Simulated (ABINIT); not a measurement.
## Run report: ZnCdSeS, band-structure run (part 1 of 2)

The run: band-structure run of ZnCdSeS (P3m1, 4 atoms in the cell). Method and program: Kohn-Sham DFT of a periodic cell, r2SCAN, JTH PAW PBE v2.0 (ABINIT 10.8.3).

The structure derives from a Materials Project entry. The run did not end well.

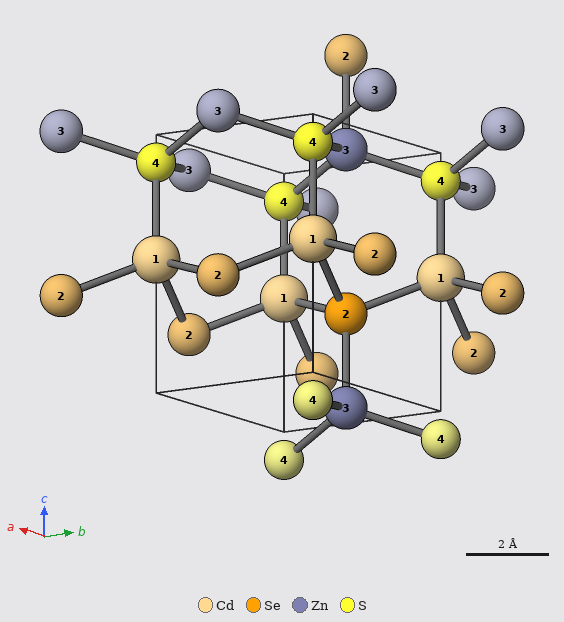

Fig. 1: The structure as given in the input (ball-and-stick view of the cell of the calculation, seen at an oblique angle; neighbours outside the cell are drawn fainter; atoms are numbered from 1 in the order of the input). Near neighbours in the crystal (not all of them lie inside the picture): Cd has 1 S at 2.56 Å and 3 Se at 2.62 Å; Se has 3 Cd at 2.62 Å and 1 Zn at 2.49 Å; Zn has 3 S at 2.46 Å and 1 Se at 2.49 Å; S has 1 Cd at 2.56 Å and 3 Zn at 2.46 Å.

### What the run reported

| quantity | value |
| --- | --- |
| outcome | stopped at the time limit |
| space group (tolerance 0.01 Å) | P3m1 (156) |
| electrons treated | 36 |
| free energy | −2561.1669 eV |
| Fermi energy of the self-consistent step | 3.259 eV |
| gap on the k-point mesh | 1.04 eV |
| pressure | −2.27 GPa |
| largest force (length of the vector) | 0.092 eV/Å |
| hardware | 1 thread of Intel Xeon @ 2.50GHz (Skylake/Cascade Lake), 32 GiB of memory available, shared host |
| wall time | 34 min |
| peak memory | 0.29 GiB |

The run was cut off by its time limit, so the output is incomplete.

### The input
```
ndtset 2

pp_dirpath "./"
pseudos "Cd.GGA_PBE-JTH.xml, Se.GGA_PBE-JTH.xml, Zn.GGA_PBE-JTH.xml, S.GGA_PBE-JTH.xml"

acell 3*1.0 Angstrom
rprim
     4.1075228786     0.0000000000     0.0000000000
    -2.0537614393     3.5572191595     0.0000000000
     0.0000000000     0.0000000000     6.8276490000
ntypat 4
znucl 48 34 30 16
natom 4
typat 1 2 3 4
xcart
     0.0000000000     0.0000000000     6.6701468446
    -0.0000000004     4.4814466514     4.5618323483
    -0.0000000004     4.4814466514    12.7669503320
     0.0000000000     0.0000000000    11.5084386324

ecut 26.0
pawecutdg 48.0

ixc -497498
usekden 1
pawxcdev 0

occopt 3
tsmear 0.05 eV

nstep 100

iomode 3
prtwf 0
prteig 0
prtebands 0
prtden1 1
prtkden1 1

kptopt1 1
ngkpt1 7 7 3
nshiftk1 1
shiftk1 0.0 0.0 0.0
nband1 22
tolvrs1 1.0e-7

iscf2 -2
getden2 1
getkden2 1
nband2 28
nbdbuf2 4
tolwfr2 1.0e-11
kptopt2 -7
ndivsm2 5
prteig2 1
kptbounds2
     0.0000000000     0.0000000000     0.0000000000
     0.5000000000     0.0000000000     0.0000000000
     0.3333333333     0.3333333333     0.0000000000
     0.0000000000     0.0000000000     0.0000000000
     0.0000000000     0.0000000000     0.5000000000
     0.5000000000     0.0000000000     0.5000000000
     0.3333333333     0.3333333333     0.5000000000
     0.0000000000     0.0000000000     0.5000000000
```

Run as:
```bash
abinit run.abi > log 2>&1
```

### What the program printed
```
.Version 10.8.3 of ABINIT
 DATASET    1 : space group P3 m 1 (#156); Bravais hP (primitive hexag.)
================================================================================
 Values of the parameters that define the memory need for DATASET  1.
     intxc =       0    ionmov =       0      iscf =      17    lmnmax =      18
     lnmax =       6     mgfft =      60  mpssoang =       3    mqgrid =    4024
     natom =       4  nloc_mem =       2    nspden =       1   nspinor =       1
    nsppol =       1      nsym =       6    n1xccc =       1    ntypat =       4
    occopt =       3   xclevel =       2
       mpw =        4281          nfft =       77760          nkpt =          20
 PAW method is used; the additional fine FFT grid is defined by:
   mgfftf=        90    nfftf =    225000
================================================================================
================================================================================

 DATASET    2 : space group P3 m 1 (#156); Bravais hP (primitive hexag.)
================================================================================
 Values of the parameters that define the memory need for DATASET  2.
     intxc =       0    ionmov =       0      iscf =      -2    lmnmax =      18
     lnmax =       6     mgfft =      60  mpssoang =       3    mqgrid =    4024
     natom =       4  nloc_mem =       2    nspden =       1   nspinor =       1
    nsppol =       1      nsym =       6    n1xccc =       1    ntypat =       4
    occopt =       3   xclevel =       2
       mpw =        4299          nfft =       77760          nkpt =          60
 PAW method is used; the additional fine FFT grid is defined by:
   mgfftf=        90    nfftf =    225000
================================================================================
================================================================================

--------------------------------------------------------------------------------
------------- Echo of variables that govern the present computation ------------
--------------------------------------------------------------------------------
 -outvars: echo values of preprocessed input variables --------
            acell      1.8897261259E+00  1.8897261259E+00  1.8897261259E+00 Bohr
              amu      1.12411000E+02  7.89600000E+01  6.53900000E+01
                       3.20660000E+01
             ecut      2.60000000E+01 Hartree
           getden1          0
           getden2          1
          getkden1          0
          getkden2          1
             iscf1         17
             iscf2         -2
                       outvar_i_n : Printing only first  50 k-points.
              ixc     -497498
           jdtset        1    2
                       outvar_i_n : Printing only first  50 k-points.
           kptopt1          1
           kptopt2         -7
         kptrlatt        7    0    0      0    7    0      0    0    3
          kptrlen1     3.87071601E+01
          kptrlen2     3.00000000E+01
            natom           4
            nband1         22
            nband2         28
           nbdbuf1          0
           nbdbuf2          4
           ndtset           2
           ndivsm1          0
           ndivsm2          5
            ngfft          36      36      60
          ngfftdg          50      50      90
             nkpt1         20
             nkpt2         60
            nstep         100
             nsym           6
           ntypat           4
           occopt           3
        pawecutdg      4.80000000E+01 Hartree
         pawxcdev           0
        prtebands           0
           prteig1          0
           prteig2          1
          prtkden           1
            prtwf           0
            rprim      4.1075228786E+00  0.0000000000E+00  0.0000000000E+00
                      -2.0537614393E+00  3.5572191595E+00  0.0000000000E+00
                       0.0000000000E+00  0.0000000000E+00  6.8276490000E+00
           shiftk1     0.00000000E+00  0.00000000E+00  0.00000000E+00
           shiftk2     5.00000000E-01  5.00000000E-01  5.00000000E-01
          spgroup         156
           tolvrs1     1.00000000E-07
           tolvrs2     0.00000000E+00
           tolwfr1     0.00000000E+00
           tolwfr2     1.00000000E-11
           tsmear      1.83746611E-03 Hartree
            typat      1  2  3  4
          usekden           1
           useylm           1
                       outvars : Printing only first  50 k-points.
           xangst      0.0000000000E+00  0.0000000000E+00  3.5296897011E+00
                      -7.6004441233E-17  2.3714794397E+00  2.4140177170E+00
                      -7.6004441233E-17  2.3714794397E+00  6.7559791638E+00
                       0.0000000000E+00  0.0000000000E+00  6.0900034532E+00
            xcart      0.0000000000E+00  0.0000000000E+00  6.6701468446E+00
                      -1.4362757828E-16  4.4814466542E+00  4.5618323483E+00
                      -1.4362757828E-16  4.4814466542E+00  1.2766950332E+01
                       0.0000000000E+00  0.0000000000E+00  1.1508438632E+01
             xred      0.0000000000E+00  0.0000000000E+00  5.1696999965E-01
                       3.3333333333E-01  6.6666666667E-01  3.5356499976E-01
                       3.3333333333E-01  6.6666666667E-01  9.8950299933E-01
                       0.0000000000E+00  0.0000000000E+00  8.9196199940E-01
            znucl       48.00000   34.00000   30.00000   16.00000

================================================================================

 chkinp: Checking input parameters for consistency, jdtset=   1.

 chkinp: Checking input parameters for consistency, jdtset=   2.

================================================================================
== DATASET  1 ==================================================================

--- !DatasetInfo
iteration_state: {dtset: 1, }
dimensions: {natom: 4, nkpt: 20, mband: 22, nsppol: 1, nspinor: 1, nspden: 1, mpw: 4281, }
cutoff_energies: {ecut:  26.0, pawecutdg:  48.0, }
electrons: {nelect:   3.60000000E+01, charge:   0.00000000E+00, occopt:   3.00000000E+00, tsmear:   1.83746611E-03, }
meta: {optdriver: 0, ionmov: 0, optcell: 0, iscf: 17, paral_kgb: 0, }
...

 Real(R)+Recip(G) space primitive vectors, cartesian coordinates (Bohr,Bohr^-1):
 R(1)=  7.7620933  0.0000000  0.0000000  G(1)=  0.1288312  0.0743807  0.0000000
 R(2)= -3.8810466  6.7221700  0.0000000  G(2)=  0.0000000  0.1487615  0.0000000
 R(3)=  0.0000000  0.0000000 12.9023867  G(3)=  0.0000000  0.0000000  0.0775050
 Unit cell volume ucvol=  6.7322216E+02 bohr^3
 Angles (23,13,12)=  9.00000000E+01  9.00000000E+01  1.20000000E+02 degrees

 Coarse grid specifications (used for wave-functions):

 getcut: wavevector=  0.0000  0.0000  0.0000  ngfft=  36  36  60
         ecut(hartree)=     26.000   => boxcut(ratio)=   2.02056

 Fine grid specifications (used for densities):

 getcut: wavevector=  0.0000  0.0000  0.0000  ngfft=  50  50  90
         ecut(hartree)=     48.000   => boxcut(ratio)=   2.06596

--- Pseudopotential description ------------------------------------------------
- pspini: atom type   1  psp file is ./Cd.GGA_PBE-JTH.xml
 Pseudopotential format is: paw10
 basis_size (lnmax)=  6 (lmn_size= 18), orbitals=   0   0   1   1   2   2
 Spheres core radius: rc_sph= 2.50233826
 Shapefunction is BESSEL type: shapef(r,l)=aa(1,l)*jl(q(1,l)*r)+aa(2,l)*jl(q(2,l)*r)
 Radius for shape functions =  2.31074885
 Compensation charge density is not taken into account in XC energy/potential

- pspini: atom type   2  psp file is ./Se.GGA_PBE-JTH.xml
 Pseudopotential format is: paw10
 basis_size (lnmax)=  4 (lmn_size=  8), orbitals=   0   0   1   1
 Spheres core radius: rc_sph= 2.21132333
 Shapefunction is BESSEL type: shapef(r,l)=aa(1,l)*jl(q(1,l)*r)+aa(2,l)*jl(q(2,l)*r)
 Radius for shape functions =  2.00656599
 Compensation charge density is not taken into account in XC energy/potential

- pspini: atom type   3  psp file is ./Zn.GGA_PBE-JTH.xml
 Pseudopotential format is: paw10
 basis_size (lnmax)=  6 (lmn_size= 18), orbitals=   0   0   1   1   2   2
 Spheres core radius: rc_sph= 2.30769763
 Shapefunction is SIN type: shapef(r)=[sin(pi*r/rshp)/(pi*r/rshp)]**2
 Radius for shape functions =  1.80965103
 Compensation charge density is not taken into account in XC energy/potential
```
